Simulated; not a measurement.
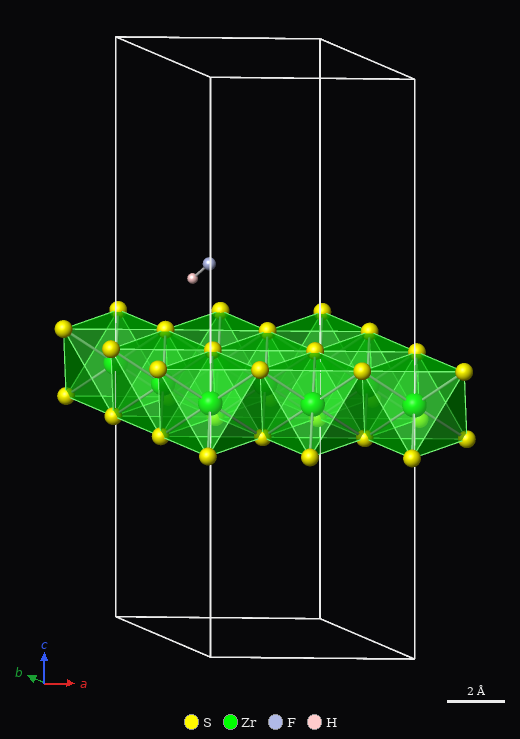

View from the side at a slight tilt, drawn as a polyhedral model. One simulation cell is framed, with atoms on its boundary repeated. Some atoms of the next cells are drawn as well.

Zr4HS8F, a = 7.27 Å, b = 7.27 Å, c = 21.17 Å, α = 90.00°, β = 90.00°, γ = 120.00°.

The calculation: unnamed code, DFT PBE+D3(BJ), scalar-relativistic, plane waves, PAW, with a 420 eV plane-wave basis, a 3×3×1 k-point grid, Gaussian smearing of 0.05 eV, no spin polarisation.

Question: How large a gap does the method give, if there is one?

Answer: A semiconductor at this level, with a gap of 1.03 eV on the k-mesh (the true edges may lie between mesh points, so the gap can be somewhat smaller).

Its origin is a structure based on an entry of the Crystallography Open Database, from which, or from its relaxed cell, a slab was cut and an adsorbate added. Earlier steps of the study may have refined or changed the cell and positions. It was run through an electronic-structure code as a DFT input.

The PBE+D3(BJ) single point behind this (14 atoms in its input) took 21 s of wall time on 2 threads of Arm Neoverse V2, with a peak memory of 1.2 GiB. The host was shared, so the time is rough. The program was a development build.
